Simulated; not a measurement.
System: BiTe (space group Fm-3m).

How it was computed, with an electronic-structure code: plane-wave DFT, no spin polarisation; energies at scaled volumes of the given cell, shape and fractions fixed, counted from the fit's minimum, third-order Birch-Murnaghan fit. All runs: no spin polarisation.

```tsv
setting	value
occupations	Fermi–Dirac
smearing width	0.05 eV
potentials	built-in PAW
```

Settings that differ: PBE0: density cutoff 1680 eV, wave cutoff 420 eV, k mesh 4×4×4; LDA: density cutoff 1680 eV, wave cutoff 420 eV, k mesh 7×7×7; PBEsol: density cutoff 1680 eV, wave cutoff 420 eV, k mesh 7×7×7; r2SCAN: density cutoff 2000 eV, wave cutoff 500 eV, k mesh 7×7×7.

What does the calculation give for the pressure against volume, with one curve for each functional? The cases: PBE0; LDA; PBEsol; r2SCAN.

The fitted equilibrium volumes, smallest first, are LDA 32.100, PBEsol 32.812, PBE0 32.931, r2SCAN 33.929 Å³/atom. The fitted bulk moduli, smallest first, are r2SCAN 50.6, PBEsol 53.0, LDA 56.2, PBE0 56.5 GPa. For PBE0, the pressure falls from 2.08 GPa at volume 31.82 Å³/atom to −3.95 GPa at 35.89 Å³/atom, and changes sign near 32.94 Å³/atom. For LDA, the pressure falls from 0.49 GPa at volume 31.82 Å³/atom to −4.89 GPa at 35.89 Å³/atom, and changes sign near 32.11 Å³/atom. For PBEsol, the pressure falls from 1.74 GPa at volume 31.82 Å³/atom to −3.90 GPa at 35.89 Å³/atom, and changes sign near 32.82 Å³/atom.

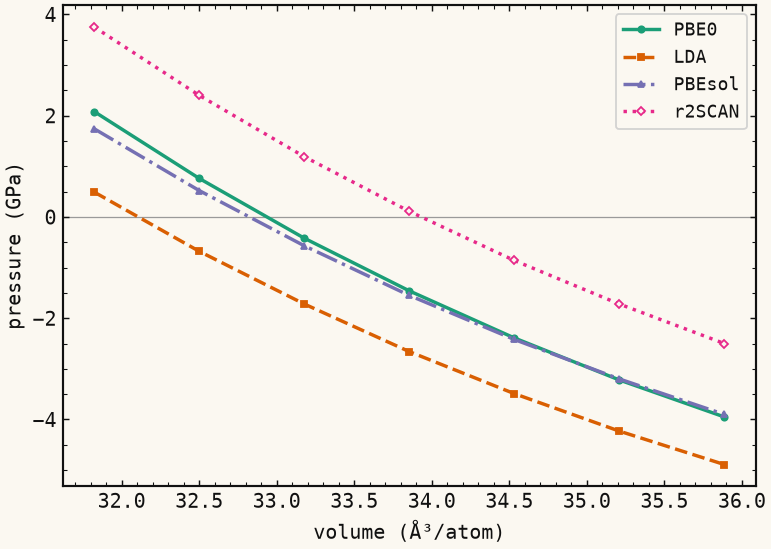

Note: coarse k mesh (PBE0); spin-orbit coupling left out, heavy elements.

Run times: 32 timed runs behind this (inputs of 2 atoms) took 0.57 s to 3 min of wall time each (median 1.9 s), on 1 to 2 threads of various Arm Neoverse and Intel Xeon processors. For example: LDA single point (7 runs), 0.57 to 0.85 s each on 2 threads; PBE0 equation of state, 3 min on 2 threads. Each time covers all that its run computed. The hosts were shared, so the times are rough. The program was a development build.
